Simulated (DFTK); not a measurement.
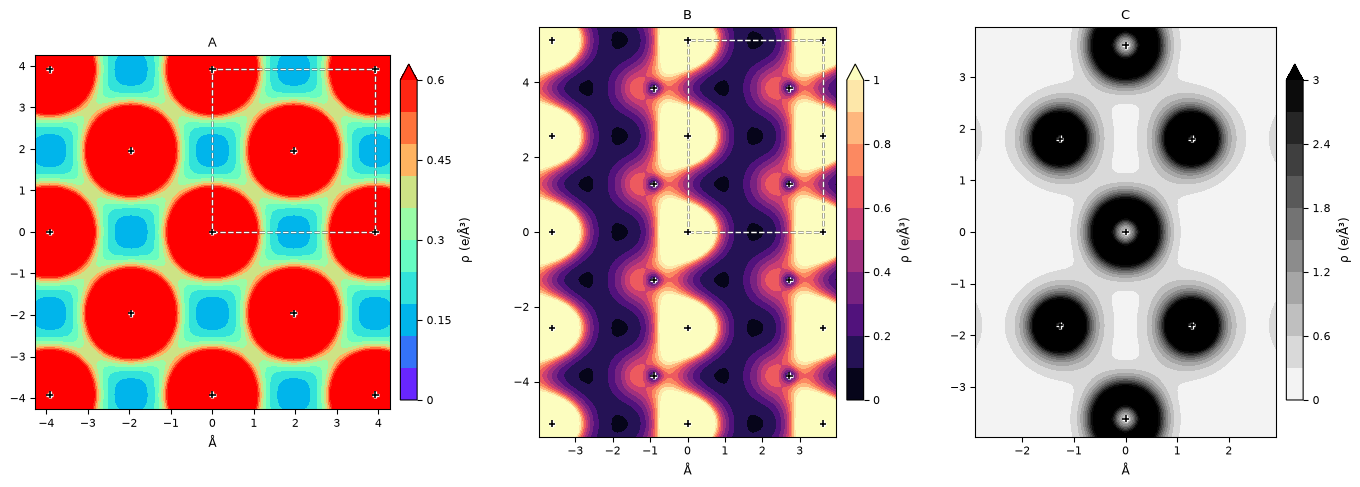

The valence charge density (pseudo) of 3 systems, each on a plane through atoms (crosses mark nuclei in the plane).

The calculation used Kohn-Sham DFT of a periodic cell, PBEsol, dojo.nc.sr.PBEsol.v0_4_1.standard.upf in DFTK 0.8.2.

System 1: HfO₂, the (101) plane of the conventional cell. Space group Fm-3m; computed pressure about −13 GPa in this cell.

System 2: BN, the (101) plane of the conventional cell. Space group F-43m; a cell that goes back to a database of computed crystals (as listed there, or changed since), not necessarily the ambient phase; computed pressure about −6 GPa in this cell.

System 3: Pt, the (001) plane of the conventional cell. Space group Fm-3m.

```
CELL_PARAMETERS angstrom
3.92180 0.00000 0.00000
0.00000 3.92180 0.00000
0.00000 0.00000 3.92180
ATOMIC_POSITIONS crystal
Pt 0.00000 0.00000 0.00000
Pt 0.50000 0.50000 0.00000
Pt 0.50000 0.00000 0.50000
Pt 0.00000 0.50000 0.50000
```

Which map belongs to which system?

Answer. Panel A is system 3, Pt: the plane holds Pt. Pt–Pt (2.77 Å): ρ at the midpoint is about 0.41 e/Å³. Panel B is system 2, BN: the plane holds N and B. B–N (1.57 Å): ρ is about 1.4 e/Å³ halfway. Panel C is system 1, HfO₂: the plane holds Hf and O. Hf–O (2.21 Å): ρ is about 0.49 e/Å³ halfway.

Run times: 3 timed runs behind this (PBEsol single point) took 69 s to 2.4 min of wall time each, on one thread of AMD EPYC 9R45 (Zen 5) or Intel Xeon 6975P-C (Granite Rapids). Launch command: `julia --threads=1 run.jl`. The hosts were shared, so the times are rough.
